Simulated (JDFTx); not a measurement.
## Geometry relaxation, with input and output: AlCu (part 1 of 2)

The run: geometry relaxation of AlCu (Pm-3m, 2 atoms in the cell). Method and program: Kohn-Sham DFT of a periodic cell, SCAN, SG15-PBE-1.2, no spin polarisation (JDFTx 1.7.0 (patched build)).

The structure derives from a Materials Project entry.

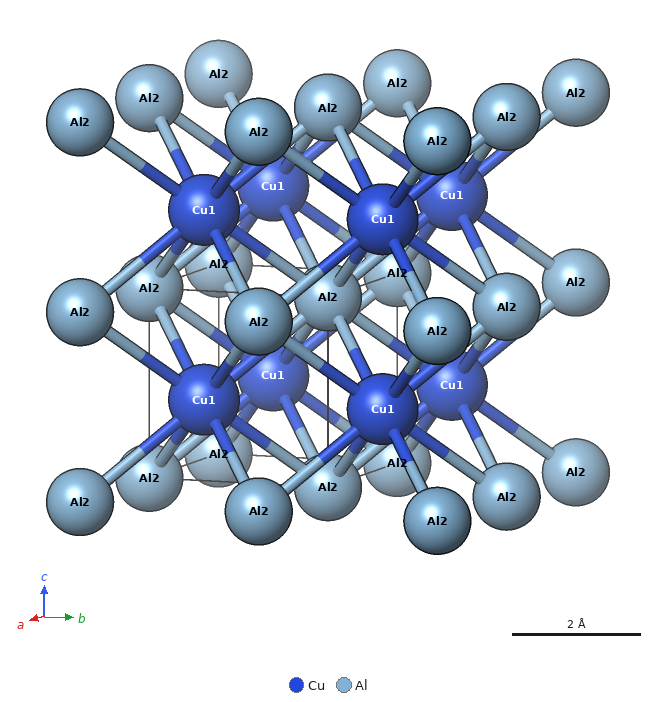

**Figure 1.** The starting structure (ball-and-stick view of the cell of the calculation, repeated 2 × 2 × 2, seen slightly off an axis; atoms are numbered from 1 in the order of the input). An atom can appear more than once, as a periodic image. Near neighbours in the periodic cell (some may lie outside the picture): Cu has 8 Al at 2.60 Å; Al has 8 Cu at 2.60 Å.

The input
```
lattice \
    2.9975090000     0.0000000000     0.0000000000 \
    0.0000000000     2.9975090000     0.0000000000 \
    0.0000000000     0.0000000000     2.9975090000
latt-scale 1.889726124626 1.889726124626 1.889726124626
coords-type Lattice
ion Cu     0.5000000000     0.5000000000     0.5000000000 1
ion Al     0.0000000000     0.0000000000     0.0000000000 1

ion-species pseudo/Cu.upf
ion-species pseudo/Al.upf
elec-cutoff 50 400
elec-ex-corr mgga-x-scan mgga-c-scan
kpoint-folding 3 3 3
elec-smearing Fermi 0.0018374661
elec-n-bands 22
electronic-SCF nIterations 100 energyDiffThreshold 1e-09
electronic-minimize nIterations 30 energyDiffThreshold 1e-7
forces-output-coords Cartesian
lattice-minimize nIterations 40 energyDiffThreshold 1e-6

dump-name run.$VAR
dump End Ecomponents EigStats BandEigs Kpoints Forces Stress
```

Launch command:
```bash
jdftx -c 1 -i AlCu.in -o AlCu.out
```

Output
```
*************** JDFTx 1.7.0 (patched build) ***************

Input parsed successfully to the following command list (including defaults):
[... the input with its defaults ...]

---------- Setting up symmetries ----------

Found 48 point-group symmetries of the bravais lattice
Found 48 space-group symmetries with basis
Applied RMS atom displacement 0 bohrs to make symmetries exact.

---------- Initializing the Grid ----------
R =
[      5.66447            0            0  ]
[            0      5.66447            0  ]
[            0            0      5.66447  ]
unit cell volume = 181.752
G =
[    1.10923          0          0  ]
[          0    1.10923          0  ]
[          0          0    1.10923  ]
Minimum fftbox size, Smin = [  52  52  52  ]
Chosen fftbox size, S = [  54  54  54  ]

---------- Initializing tighter grid for wavefunction operations ----------
R =
[      5.66447            0            0  ]
[            0      5.66447            0  ]
[            0            0      5.66447  ]
unit cell volume = 181.752
G =
[    1.10923          0          0  ]
[          0    1.10923          0  ]
[          0          0    1.10923  ]
Minimum fftbox size, Smin = [  40  40  40  ]
Chosen fftbox size, S = [  40  40  40  ]

---------- Exchange Correlation functional ----------
Initialized LibXC exchange functional 'SCAN exchange of Sun, Ruzsinszky, and Perdew'
Initialized LibXC correlation functional 'SCAN correlation of Sun, Ruzsinszky, and Perdew'

---------- Setting up pseudopotentials ----------
Width of ionic core gaussian charges (only for fluid interactions / plotting) set to 0

Reading pseudopotential file 'pseudo/Cu.upf':
  'Cu' pseudopotential, 'PBE' functional
  Generated using ONCVPSP code by D. R. Hamann
  19 valence electrons, 0 orbitals, 6 projectors, 602 radial grid points, with lMax = 2
  Core radius for overlap checks: 1.69 bohrs.

Reading pseudopotential file 'pseudo/Al.upf':
  'Al' pseudopotential, 'PBE' functional
  Generated using ONCVPSP code by D. R. Hamann
  11 valence electrons, 0 orbitals, 4 projectors, 602 radial grid points, with lMax = 1
  Core radius for overlap checks: 2.11 bohrs.

Initialized 2 species with 2 total atoms.

Folded 1 k-points by 3x3x3 to 27 k-points.

---------- Setting up k-points, bands, fillings ----------
Reduced to 4 k-points under symmetry.
Computing the number of bands and number of electrons
Calculating initial fillings.
nElectrons:  30.000000   nBands: 22   nStates: 4

----- Setting up reduced wavefunction bases (one per k-point) -----
average nbasis = 3072.259 , ideal nbasis = 3069.213

---------- Setting up ewald sum ----------
Optimum gaussian width for ewald sums = 2.013250 bohr.
Real space sum over 1331 unit cells with max indices [  5  5  5  ]
Reciprocal space sum over 2197 terms with max indices [  6  6  6  ]

---------- Allocating electronic variables ----------
Initializing wave functions:  (No orbitals for LCAO)  bandwidth-limited random numbers

--------- Lattice Minimization ---------

Setting the auxilliary hamiltonian equal to the subspace hamiltonian.

-------- Electronic minimization -----------
Will mix electronic and kinetic density at each iteration.
	FillingsUpdate:  mu: +1.789879610  nElectrons: 30.000000
	FillingsUpdate:  mu: -0.422644978  nElectrons: 30.000000
SCF: Cycle:  0   F: -234.027975418306966   dF: -1.007e+02   |Residual|: 2.550e+01   |deigs|: 4.582e+00
	FillingsUpdate:  mu: -0.295934360  nElectrons: 30.000000
SCF: Cycle:  1   F: -236.987619960095941   dF: -2.960e+00   |Residual|: 4.084e+01   |deigs|: 9.775e-01
	FillingsUpdate:  mu: -1.994793768  nElectrons: 30.000000
SCF: Cycle:  2   F: -220.100478331942213   dF: +1.689e+01   |Residual|: 8.293e+01   |deigs|: 1.984e+00
	FillingsUpdate:  mu: -4287.214158628  nElectrons: 30.000000
SCF: Cycle:  3   F: +361.773114738362722   dF: +5.819e+02   |Residual|: 1.119e+02   |deigs|: 1.235e+04
	FillingsUpdate:  mu: -2.987455458  nElectrons: 30.000000
SCF: Cycle:  4   F: +281.142086387267852   dF: -8.063e+01   |Residual|: 1.063e+02   |deigs|: 1.222e+04
	FillingsUpdate:  mu: +2.313653754  nElectrons: 30.000000
SCF: Cycle:  5   F: -132.123003674903202   dF: -4.133e+02   |Residual|: 4.227e+01   |deigs|: 1.428e+02
	FillingsUpdate:  mu: +0.705280762  nElectrons: 30.000000
SCF: Cycle:  6   F: -237.515655428114371   dF: -1.054e+02   |Residual|: 1.541e+01   |deigs|: 2.293e+00
	FillingsUpdate:  mu: +0.500700050  nElectrons: 30.000000
SCF: Cycle:  7   F: -250.606254436072362   dF: -1.309e+01   |Residual|: 2.269e+00   |deigs|: 2.127e-01
	FillingsUpdate:  mu: +0.798532699  nElectrons: 30.000000
SCF: Cycle:  8   F: -243.345477854426491   dF: +7.261e+00   |Residual|: 1.581e+01   |deigs|: 4.520e-01
	FillingsUpdate:  mu: +0.858984197  nElectrons: 30.000000
SCF: Cycle:  9   F: -240.127369148052225   dF: +3.218e+00   |Residual|: 1.857e+01   |deigs|: 5.652e-02
	FillingsUpdate:  mu: +0.836264904  nElectrons: 30.000000
SCF: Cycle: 10   F: -241.124458524725810   dF: -9.971e-01   |Residual|: 1.764e+01   |deigs|: 2.265e-02
	FillingsUpdate:  mu: -73.894002167  nElectrons: 30.000000
SCF: Cycle: 11   F: +287.484623722073138   dF: +5.286e+02   |Residual|: 1.058e+02   |deigs|: 2.957e+02
	FillingsUpdate:  mu: +2.232456120  nElectrons: 30.000000
SCF: Cycle: 12   F: -164.544427631696692   dF: -4.520e+02   |Residual|: 5.130e+01   |deigs|: 2.969e+02
	FillingsUpdate:  mu: +1.118296647  nElectrons: 30.000000
SCF: Cycle: 13   F: -209.471514765384200   dF: -4.493e+01   |Residual|: 4.509e+01   |deigs|: 9.432e-01
	FillingsUpdate:  mu: -33.299354328  nElectrons: 30.000000
SCF: Cycle: 14   F: +189.467207913143540   dF: +3.989e+02   |Residual|: 7.435e+01   |deigs|: 1.056e+02
	FillingsUpdate:  mu: +1.501291971  nElectrons: 30.000000
SCF: Cycle: 15   F: -185.017996689248349   dF: -3.745e+02   |Residual|: 4.279e+01   |deigs|: 1.056e+02
	FillingsUpdate:  mu: +0.790475644  nElectrons: 30.000000
SCF: Cycle: 16   F: -237.499136794390807   dF: -5.248e+01   |Residual|: 1.815e+01   |deigs|: 1.345e+00
	FillingsUpdate:  mu: +0.468476534  nElectrons: 30.000000
SCF: Cycle: 17   F: -250.073943580705389   dF: -1.257e+01   |Residual|: 1.126e+01   |deigs|: 6.277e-01
	FillingsUpdate:  mu: +0.477595184  nElectrons: 30.000000
SCF: Cycle: 18   F: -250.217271765897237   dF: -1.433e-01   |Residual|: 1.338e+01   |deigs|: 1.608e-01
	FillingsUpdate:  mu: +0.475882119  nElectrons: 30.000000
SCF: Cycle: 19   F: -249.933041484215067   dF: +2.842e-01   |Residual|: 1.478e+01   |deigs|: 2.097e-02
	FillingsUpdate:  mu: +0.491985642  nElectrons: 30.000000
SCF: Cycle: 20   F: -250.626680313388164   dF: -6.936e-01   |Residual|: 1.112e+01   |deigs|: 1.700e-01
	FillingsUpdate:  mu: +0.511900325  nElectrons: 30.000000
SCF: Cycle: 21   F: -251.294813897448364   dF: -6.681e-01   |Residual|: 7.749e+00   |deigs|: 1.554e-01
	FillingsUpdate:  mu: +0.520568186  nElectrons: 30.000000
SCF: Cycle: 22   F: -251.482955766786716   dF: -1.881e-01   |Residual|: 6.701e+00   |deigs|: 4.718e-02
	FillingsUpdate:  mu: +0.524663371  nElectrons: 30.000000
SCF: Cycle: 23   F: -251.543893004307478   dF: -6.094e-02   |Residual|: 6.462e+00   |deigs|: 1.650e-02
	FillingsUpdate:  mu: +0.511215317  nElectrons: 30.000000
SCF: Cycle: 24   F: -251.318984116069174   dF: +2.249e-01   |Residual|: 7.611e+00   |deigs|: 6.476e-02
	FillingsUpdate:  mu: +0.508408488  nElectrons: 30.000000
SCF: Cycle: 25   F: -251.248900619341185   dF: +7.008e-02   |Residual|: 8.060e+00   |deigs|: 1.683e-02
	FillingsUpdate:  mu: +0.550848287  nElectrons: 30.000000
SCF: Cycle: 26   F: -251.750772317636631   dF: -5.019e-01   |Residual|: 5.051e+00   |deigs|: 1.531e-01
	FillingsUpdate:  mu: +0.537158766  nElectrons: 30.000000
SCF: Cycle: 27   F: -251.697415533643010   dF: +5.336e-02   |Residual|: 5.176e+00   |deigs|: 3.646e-02
	FillingsUpdate:  mu: +0.536442381  nElectrons: 30.000000
SCF: Cycle: 28   F: -251.696453846679191   dF: +9.617e-04   |Residual|: 4.912e+00   |deigs|: 4.565e-03
	FillingsUpdate:  mu: +0.595347873  nElectrons: 30.000000
SCF: Cycle: 29   F: -251.625000535787990   dF: +7.145e-02   |Residual|: 2.017e+00   |deigs|: 1.119e-01
	FillingsUpdate:  mu: +0.514303535  nElectrons: 30.000000
SCF: Cycle: 30   F: -251.376058908455718   dF: +2.489e-01   |Residual|: 4.700e+00   |deigs|: 2.354e-01
	FillingsUpdate:  mu: +0.542622089  nElectrons: 30.000000
SCF: Cycle: 31   F: -251.736085748741772   dF: -3.600e-01   |Residual|: 1.628e+00   |deigs|: 1.382e-01
	FillingsUpdate:  mu: +0.573465623  nElectrons: 30.000000
SCF: Cycle: 32   F: -251.755703115743870   dF: -1.962e-02   |Residual|: 1.680e+00   |deigs|: 7.676e-02
	FillingsUpdate:  mu: +0.544529043  nElectrons: 30.000000
SCF: Cycle: 33   F: -251.781625974428749   dF: -2.592e-02   |Residual|: 6.923e-01   |deigs|: 5.828e-02
	FillingsUpdate:  mu: +0.556254996  nElectrons: 30.000000
SCF: Cycle: 34   F: -251.800833417491305   dF: -1.921e-02   |Residual|: 8.134e-02   |deigs|: 2.797e-02
	FillingsUpdate:  mu: +0.554924627  nElectrons: 30.000000
SCF: Cycle: 35   F: -251.800983757624095   dF: -1.503e-04   |Residual|: 2.734e-02   |deigs|: 3.056e-03
	FillingsUpdate:  mu: +0.556194019  nElectrons: 30.000000
SCF: Cycle: 36   F: -251.800982957437924   dF: +8.002e-07   |Residual|: 8.302e-02   |deigs|: 2.806e-03
	FillingsUpdate:  mu: +0.556150329  nElectrons: 30.000000
SCF: Cycle: 37   F: -251.800971222354690   dF: +1.174e-05   |Residual|: 7.257e-02   |deigs|: 2.818e-04
	FillingsUpdate:  mu: +0.555493942  nElectrons: 30.000000
SCF: Cycle: 38   F: -251.801054514085791   dF: -8.329e-05   |Residual|: 1.664e-02   |deigs|: 1.363e-03
	FillingsUpdate:  mu: +0.555380479  nElectrons: 30.000000
SCF: Cycle: 39   F: -251.801057381927365   dF: -2.868e-06   |Residual|: 2.946e-03   |deigs|: 2.216e-04
	FillingsUpdate:  mu: +0.555352703  nElectrons: 30.000000
SCF: Cycle: 40   F: -251.801058136209917   dF: -7.543e-07   |Residual|: 2.221e-03   |deigs|: 7.747e-05
	FillingsUpdate:  mu: +0.555358662  nElectrons: 30.000000
SCF: Cycle: 41   F: -251.801058265089893   dF: -1.289e-07   |Residual|: 7.404e-04   |deigs|: 3.883e-05
	FillingsUpdate:  mu: +0.555374215  nElectrons: 30.000000
SCF: Cycle: 42   F: -251.801058324067867   dF: -5.898e-08   |Residual|: 6.546e-05   |deigs|: 2.979e-05
	FillingsUpdate:  mu: +0.555376867  nElectrons: 30.000000
SCF: Cycle: 43   F: -251.801058337834718   dF: -1.377e-08   |Residual|: 1.815e-04   |deigs|: 8.575e-06
	FillingsUpdate:  mu: +0.555374817  nElectrons: 30.000000
SCF: Cycle: 44   F: -251.801058343069656   dF: -5.235e-09   |Residual|: 1.376e-04   |deigs|: 5.288e-06
	FillingsUpdate:  mu: +0.555376245  nElectrons: 30.000000
SCF: Cycle: 45   F: -251.801058344278118   dF: -1.208e-09   |Residual|: 1.060e-05   |deigs|: 3.214e-06
	FillingsUpdate:  mu: +0.555376382  nElectrons: 30.000000
SCF: Cycle: 46   F: -251.801058344603859   dF: -3.257e-10   |Residual|: 1.884e-05   |deigs|: 4.707e-07
	FillingsUpdate:  mu: +0.555376811  nElectrons: 30.000000
SCF: Cycle: 47   F: -251.801058344722179   dF: -1.183e-10   |Residual|: 2.239e-05   |deigs|: 1.170e-06
SCF: Converged (|Delta E|<1.000000e-09 for 2 iters).

Setting wave functions to eigenvectors of Hamiltonian
# Lattice vectors:
R =
[      5.66447            0            0  ]
[            0      5.66447            0  ]
[            0            0      5.66447  ]
unit cell volume = 181.752

# Strain tensor in Cartesian coordinates:
[            0            0            0  ]
[            0            0            0  ]
[            0            0            0  ]

# Stress tensor in Cartesian coordinates [Eh/a0^3]:
[ -2.35716e-05            0            0  ]
[            0 -2.35716e-05            0  ]
[            0            0 -2.35716e-05  ]

# Ionic positions in lattice coordinates:
ion Cu   0.500000000000000   0.500000000000000   0.500000000000000 1
ion Al   0.000000000000000   0.000000000000000   0.000000000000000 1

# Forces in Cartesian coordinates:
force Cu  -0.000000000000000  -0.000000000000000  -0.000000000000000 1
force Al  -0.000000000000000   0.000000000000000  -0.000000000000000 1

# Energy components:
   Eewald =     -150.3041149571322137
       EH =       77.6273134437629864
     Eloc =     -189.7811448976412407
      Enl =      -77.0933932170018750
      Exc =      -25.2961840930723234
       KE =      113.0481178990450104
-------------------------------------
     Etot =     -251.7994058220396596
       TS =        0.0016525226825201
-------------------------------------
        F =     -251.8010583447221791

LatticeMinimize: Iter:   0  F: -251.801058344722179  |grad|_K:  1.310e-03
```
